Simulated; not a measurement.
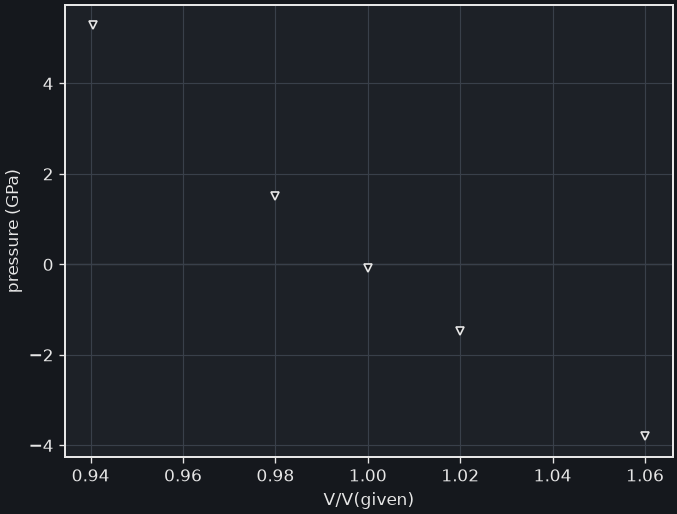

The plot gives the computed pressure against V/V(given).

Calculation: periodic Kohn-Sham DFT of a crystal at fixed atoms, scaled to the stated factor times the given cell; pressure positive in compression, energy less spherical unpolarised free atoms. Level: r2SCAN.

For which of these solids was it computed?
A. TaC, Fm-3m (No. 225), 11.1 Å³/atom
B. TiRh, P4/mmm (No. 123), 14.7 Å³/atom
C. AgF, Fm-3m (No. 225), 14.9 Å³/atom

Answer. C, AgF: pressure from −3.802 GPa to 5.281 GPa. The others give: TaC, pressure from −15.9 GPa to 17.5 GPa; TiRh, pressure from −7.7 GPa to 8.7 GPa.

For TaC, limits of the calculation: no spin-orbit coupling on heavy atoms.

For TiRh, limits of the calculation: the atomic fractions, and in a volume scan the shape, are frozen while scaling, which makes layered, chain and framework solids too stiff.

Run times: 15 timed runs behind this (inputs of 2 atoms) took 20 s to 1.7 min of wall time each (median 27 s), on one thread (processor not recorded). The program was a development build.
